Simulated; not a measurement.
Single-point calculation, with input and output: CuC₂₄ (part 1 of 4)

- system: CuC₂₄ (slab, 25 atoms in the cell)
- method: DFT PBE+D3(BJ), scalar-relativistic, plane waves, PAW, PAW set soft_1, spin-polarised

The structure derives from an entry of the Crystallography Open Database. Figures and captions count atoms from 1; the log counts them from 0 in places.

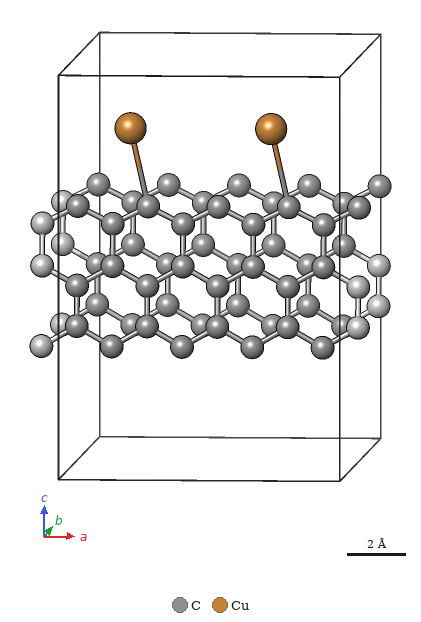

The input geometry (ball-and-stick view of the 2 × 1 repeat of the cell, with the vacuum cut short, seen slightly off an axis; neighbours outside the cell are drawn fainter). An atom can appear more than once, as a periodic image.

### Results in brief

| quantity | value |
| --- | --- |
| outcome | converged |
| electrons treated | 115 |
| free energy | −12624.4941 eV |
| vacuum level above the Fermi level, top face | 3.81 eV |
| vacuum level above the Fermi level, bottom face | 5.17 eV |
| Fermi energy | −1.106 eV |
| gap on the k-point mesh | 0.14 eV |
| net moment of the cell | −1.01 μB |
| integrated absolute moment | 10.29 μB |
| work function (upper face) | 3.81 eV |
| largest force (length of the vector) | 3.659 eV/Å |
| hardware | 4 threads of Arm Neoverse V1, 24 GiB of memory available, shared host |
| wall time | 4 min (CPU time 16 min) |
| peak memory | 2.4 GiB |

### Remarks

Notes on the run: the exchange-correlation potential is rough where the density is thin.

### Input
```yaml
crystal:
  lattice:
    - [4.9292228555, 0.0, 0.0]
    - [1.233273801, 7.11731573, 0.0]
    - [0.0, 0.0, 22.0976439807]
  atoms:
    - { symbol: C, position: [0.3564276906, 0.0749816471, 0.1810147726] }
    - { symbol: C, position: [0.3564276906, 0.5749816471, 0.1810147726] }
    - { symbol: C, position: [0.8564276906, 0.0749816471, 0.1810147726] }
    - { symbol: C, position: [0.8564276906, 0.5749816471, 0.1810147726] }
    - { symbol: C, position: [0.0989390321, 0.1049812656, 0.2117427944] }
    - { symbol: C, position: [0.0989390321, 0.6049812656, 0.2117427944] }
    - { symbol: C, position: [0.5989390321, 0.1049812656, 0.2117427944] }
    - { symbol: C, position: [0.5989390321, 0.6049812656, 0.2117427944] }
    - { symbol: C, position: [0.0841110518, 0.1649631035, 0.2731810166] }
    - { symbol: C, position: [0.0841110518, 0.6649631035, 0.2731810166] }
    - { symbol: C, position: [0.5841110518, 0.1649631035, 0.2731810166] }
    - { symbol: C, position: [0.5841110518, 0.6649631035, 0.2731810166] }
    - { symbol: C, position: [0.3266667411, 0.1947547747, 0.3030922834] }
    - { symbol: C, position: [0.3266667411, 0.6947547747, 0.3030922834] }
    - { symbol: C, position: [0.8266667411, 0.1947547747, 0.3030922834] }
    - { symbol: C, position: [0.8266667411, 0.6947547747, 0.3030922834] }
    - { symbol: C, position: [0.3105178341, 0.2597229232, 0.3670855441] }
    - { symbol: C, position: [0.3105178341, 0.7597229232, 0.3670855441] }
    - { symbol: C, position: [0.8105178341, 0.2597229232, 0.3670855441] }
    - { symbol: C, position: [0.8105178341, 0.7597229232, 0.3670855441] }
    - { symbol: C, position: [0.0532190897, 0.2889656717, 0.3936005118] }
    - { symbol: C, position: [0.0532190897, 0.7889656717, 0.3936005118] }
    - { symbol: C, position: [0.5532190897, 0.2889656717, 0.3936005118] }
    - { symbol: C, position: [0.5532190897, 0.7889656717, 0.3936005118] }
    - { symbol: Cu, position: [0.4282190897, 0.2889656717, 0.5203108526], spin: 1.0 }
basis:
  ecutwfc: 420
kpoints:
  mp_grid: { grid: [6, 4, 1] }
hamiltonian:
  xc: pbe
  pseudopotentials: { kind: paw, paw: { folder: soft_1 } }
  dispersion: d3bj
scf:
  occupations: { method: gaussian, width: 0.05 }
output:
  forces: true
  eigenvalues: true
  populations: true
  write_density: true
  write_potential: true
  elf: true
  volumetric_format: npy
magnetization:
  spin_polarized: true
efield:
  axis: 3
  dipole_correction: true
  ramp_width: 0.04
```

Launched with:
```bash
dft run input.yaml --threads 4 --pin off --max-ram 12288MiB --backend cpu --events-out ev --progress --plain --runs-dir out
```

### Output
```
Engine: dft, aarch64-unknown-linux-gnu
Pseudopotentials: kind: paw
Pseudopotential: C, paw, valence charge 4, recommended cutoff 420 eV (normal), [file]
Pseudopotential: Cu, paw, valence charge 19, recommended cutoff 420 eV (normal), [file]
Functional definition: PBE
  parameter kappa = 0.804
  parameter beta = 0.06672455060314922
  exchange = pbe_x(kappa = kappa, mu = beta*pi^2/3)
  correlation = pbe_c(beta = beta)
Crystal: 25 atoms, lattice volume = 775.248 Å³
Basis set: ecut = 420 eV, 15159 PW (Γ), exchange–correlation on 72×100×300 points (8 copies of the dense FFT grid, shifted against one another)
Bands: 83, of which v1, the nominal top of the filled ones, is band 58 counted from 1 (57 counted from 0)
Symmetry: 1 space group operations
k-points: 14 of 24 (time reversal used)
Non-local potential: C, projectors of the file, l = 0: 2, l = 1: 2, l = 2: 1
Non-local potential: Cu, projectors of the file, l = 0: 3, l = 1: 2, l = 2: 3, l = 3: 1
PAW form: soft (Blöchl's): semilocal exchange-correlation on the pseudo side does not see the compensation charge
PAW one-centre angular grid: C, 110 points (default); XC on 64 Gauss nodes
PAW one-centre angular grid: Cu, 590 points (default); XC on 64 Gauss nodes
Starting moments: Σ|m| = 1 μB on 1 of 25 sites
Initial wavefunctions: pseudopotential atomic-orbital guess
Functional: x = pbe(κ = 0.804, μ = 0.2195149727645171), c = pbe(β = 0.06672455060314922)
```
